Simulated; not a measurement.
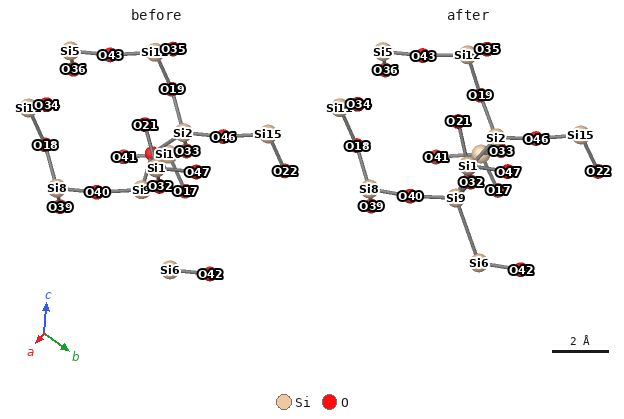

The structure of a defect cell of composition Si$_{16}$O$_{31}$ before (left) and after (right) a relaxation, at one scale.

The picture is a ball-and-stick view of the atoms within 5.0 Å of the atom that moves most (axes of the cell of the calculation (origin shifted)), seen slightly off an axis.

Case: O vacancy (site d), charge +0, atoms relaxed at the host's cell.

The calculation used an electronic-structure code, DFT PBE, scalar-relativistic, plane waves, PAW. (plane-wave cutoff 420 eV; k-point mesh 2 × 2 × 2; occupations gaussian; smearing width 0.01 eV; no spin polarisation; atoms relaxed in a fixed cell; force threshold 0.025 eV/Å; at most 45 steps)

Describe what moved and what it gained.

After 5 geometry steps the energy has fallen by 1.025 eV per cell of the calculation. The largest force component goes from 2.2 to 0.021 eV/Å. The largest moves, 0.58 Å, are those of O atoms. By element the largest moves are O 0.58 Å, Si 0.31 Å. The cell doesn't change. Among the contacts that change: Si–Si 3.116 → 2.520 Å, O–Si 1.626 → 1.646 Å. New near contacts form, among them: Si–Si (3.12 → 2.52 Å). Among the angles between lasting bonds that change: Si–O–Si 146.8° → 159.0°, Si–O–Si 146.8° → 157.2°, Si–O–Si 146.8° → 153.4°.

Timing: the PBE relaxation behind this (47 atoms in its input) took 1.8 min on 4 threads of Arm Neoverse V1, with a peak memory of 2.9 GiB. Command: `dft run input.yaml --threads 4 --pin off --max-ram 10240MiB --backend cpu --events-out ev --progress --plain --runs-dir out`. The machine was shared, so the time is rough. The program was a development build.
